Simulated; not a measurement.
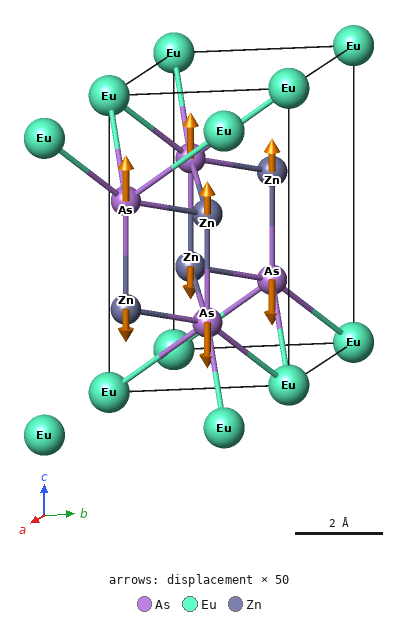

A relaxation of crystalline EuZn₂As₂ (set up in P-3m1). The starting structure is drawn; orange arrows show the displacements (the part carried along by the change of the cell is left out), 50 times their true length.

The picture is a ball-and-stick view of the cell of the calculation, repeated 2 × 1 × 1 with one cell outlined, seen slightly off an axis.

Computed with DFT PBE, scalar-relativistic, plane waves, PAW.

The input:
```yaml
crystal:
  lattice:
    - [4.22098396, 0.0, 0.0]
    - [-2.11049198, 3.65547934, 0.0]
    - [0.0, 0.0, 7.11114449]
  atoms:
    - { symbol: As, position: [0.6666666667, 0.3333333333, 0.73305313] }
    - { symbol: As, position: [0.3333333333, 0.6666666667, 0.26694687] }
    - { symbol: Eu, position: [0.0, 0.0, 0.0], spin: 7.45 }
    - { symbol: Zn, position: [0.6666666667, 0.3333333333, 0.36750673] }
    - { symbol: Zn, position: [0.3333333333, 0.6666666667, 0.63249327] }
basis:
  ecutwfc: 420
kpoints:
  mp_grid: { grid: [9, 9, 6] }
hamiltonian:
  xc: pbe
scf:
  occupations: { method: gaussian, width: 0.05 }
  lower_state_search: "off"
output:
  forces: true
  stress: true
  eigenvalues: true
  populations: true
  hubbard: { sites: [{ species: Eu, l: f }] }
magnetization:
  spin_polarized: true
relax:
  adjacent_minimum: "off"
  f_tol: 0.005
  max_steps: 80
  cell: { stress_tol: 0.05 }
```

Command:
```bash
dft run input.yaml --threads 8 --pin off --max-ram 14336MiB --backend cpu --events-out ev --progress --plain --runs-dir out
```

Q: Which element moves most?

A: Arsenic: up to 0.022 Å, against 0.016 Å for zinc.

Q: Describe the change and its energy.

A: The largest moves relative to the cell, 0.022 Å, are those of As1 and As2. As2 goes along −c. Largest moves by element: As 0.022 Å, Zn 0.016 Å. Eu stays in place. The volume changes by +0.5 %, with a = b 4.221 → 4.250 Å (+0.7 %), c 7.111 → 7.047 Å (−0.9 %). Some distances before and after: As1–Zn5 2.540 → 2.556 Å, As1–Zn4 2.599 → 2.614 Å, As1–Eu3 3.089 → 3.078 Å. The space group stays P-3m1 (No. 164). The energy falls by 7.8 meV per cell of the calculation in 3 accepted moves (4 points after the start). The largest force component goes from 0.16 to 0.0023 eV/Å. The pressure goes from 0.49 to 0.01 GPa. The SCF was repeated once at an unchanged geometry on a basis and grid sized afresh for the cell, which shifted the energy by 0.2 meV per cell of the calculation at most. Cost: 30 s on 8 threads of Arm Neoverse V2 (shared host), peak memory 0.93 GiB.

Limits of the set-up: 4f states are treated without a Hubbard U.
